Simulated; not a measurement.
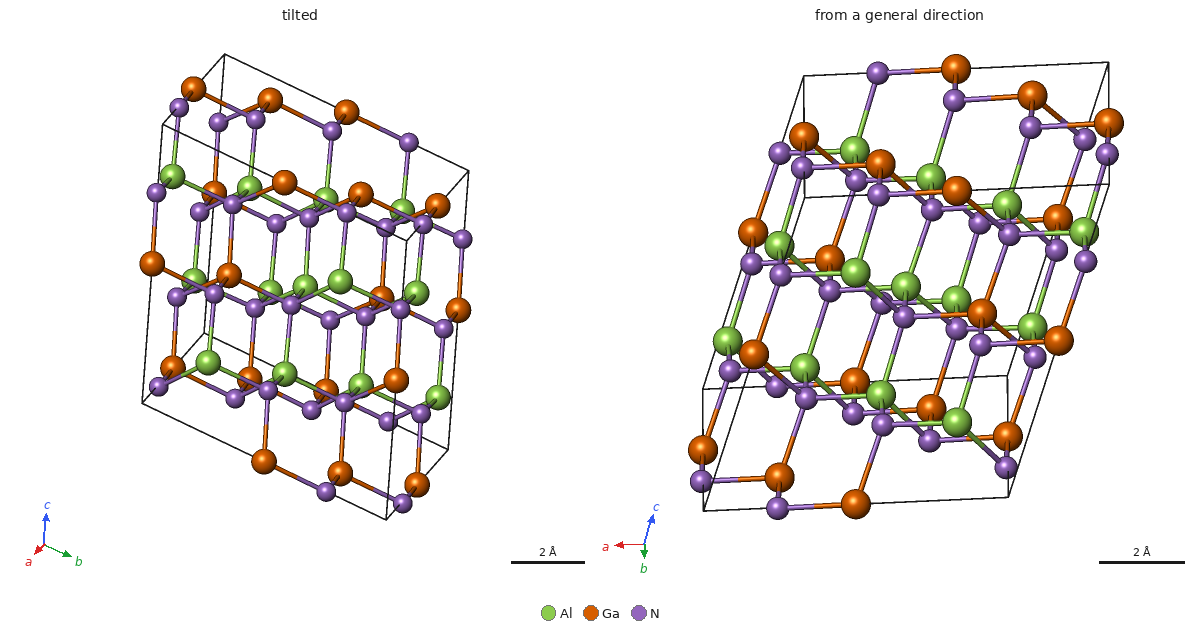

A ball-and-stick rendering, viewed slightly off an axis and from a general direction. Atoms at the boundary of the supercell (the box) are drawn once for each face, edge or corner they touch. The host is AlGaN₂, in a cell of 32 sites, and the cell is neutral.

**What imperfection does the supercell contain?**

Aluminium on a gallium site (an antisite). It is bonded to four N in a tetrahedral arrangement at about 1.9 Å.

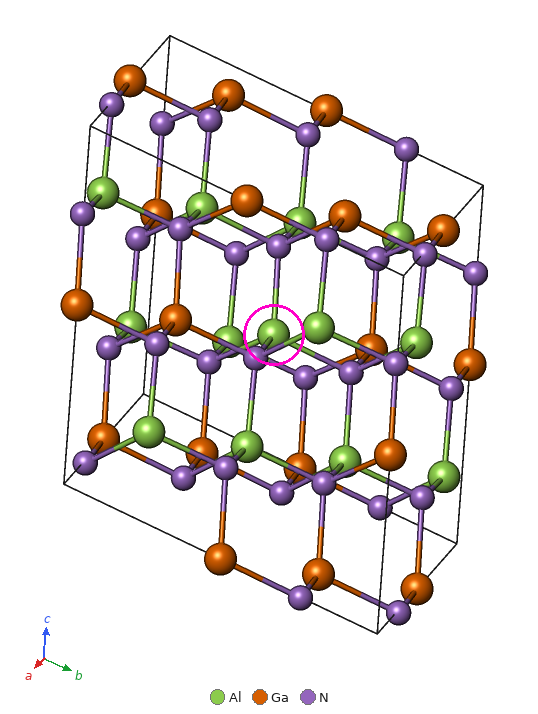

The same cell with a ring at the defect's site.

The atoms were relaxed in the host's cell with DFT PBE, scalar-relativistic, plane waves, PAW.

The PBE relaxation behind this (32 atoms in its input) took 32 s of wall time on 4 threads (processor not recorded). The program was a development build.
